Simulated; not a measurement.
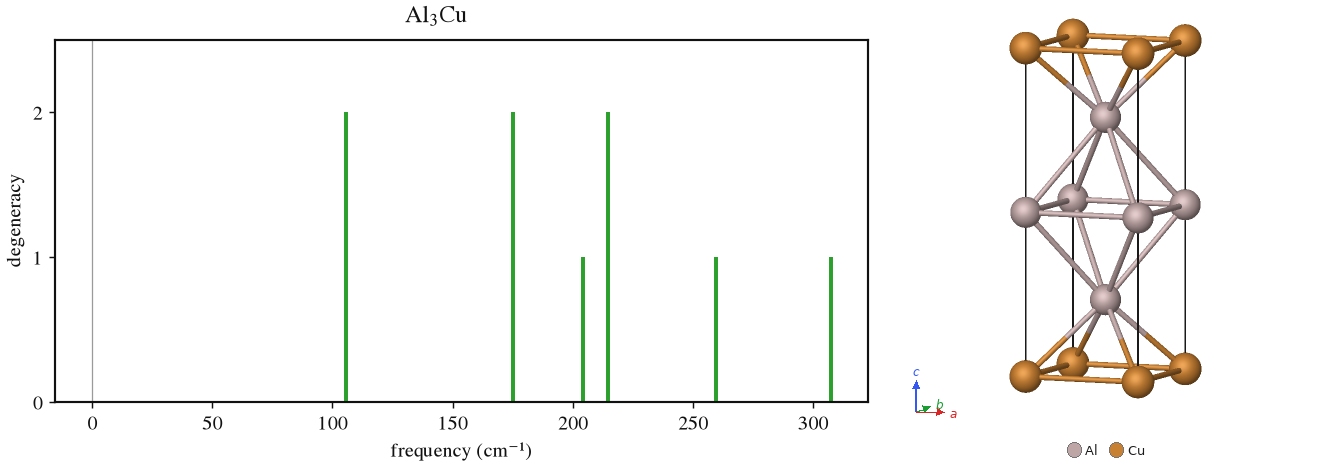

The picture above shows the zone-centre optical phonon frequencies (the three acoustic modes are left out) for Al₃Cu, space group P4/mmm (No. 123). The conventional cell is drawn beside the plot.

Starting cell:
```
Al Cu
1.0
     2.76752    0.00000    0.00000
     0.00000    2.76752    0.00000
     0.00000    0.00000    7.51761
Al Cu
3 1
Direct
  0.00000 0.00000 0.50000
  0.50000 0.50000 0.22227
  0.50000 0.50000 0.77773
  0.00000 0.00000 0.00000
```

How it was computed, with an electronic-structure code: harmonic phonon frequencies at the zone centre with atoms at rest in the given cell, without the long-range term of polar modes, the three translations left out, imaginary frequencies are negative; plane waves with PAW datasets, Γ-centred k mesh. Level: PBEsol, no spin polarisation.

- wave cutoff: 420 eV
- k mesh: 16×16×6
- occupations: Fermi–Dirac
- smearing width: 0.15 eV
- volume relative to the relaxed cell: 0.98
- phonon method: linear response

This calculation gives: highest mode 307.3 cm⁻¹ and lowest optical mode 105.6 cm⁻¹.

Now the cell is expanded by 4.1 % in volume, to 14.98 Å³/atom. How do these quantities change?

The highest mode falls from 307.3 to 282.6 cm⁻¹ (−8.0 %) and the lowest optical mode falls from 105.6 to 88.5 cm⁻¹ (−16 %). The shift of the highest mode amounts to a Grüneisen parameter of 2.09.

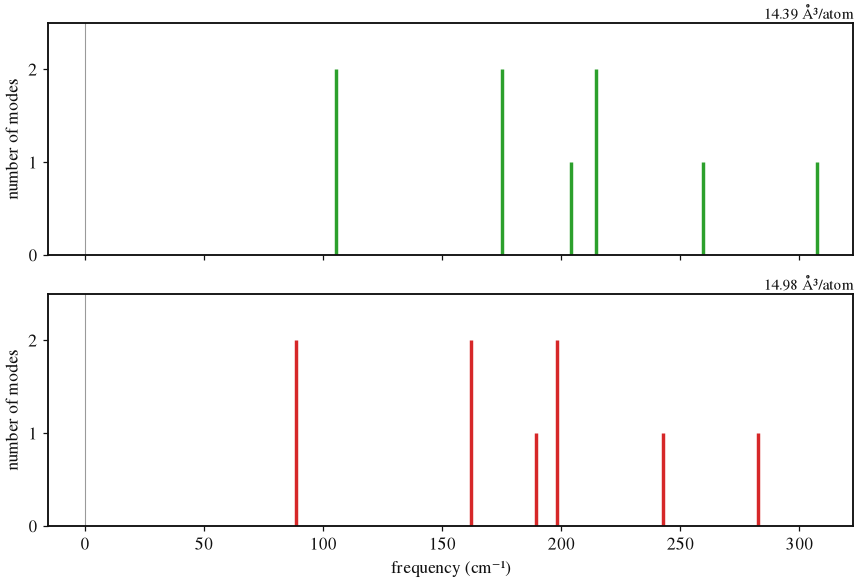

The two results together.

For both, limits of the calculation: metal sensitive to the k mesh.

Of two timed runs behind this (PBEsol phonon), the shorter needed 3.1 min of wall time and the longer 3.2 min, on one thread of Arm Neoverse V2. Launch command: `dft run input.yaml --threads 1 --pin off --max-ram 3072MiB --backend cpu --events-out ev --progress --plain --runs-dir out`. The hosts were shared, and the program was a development build.
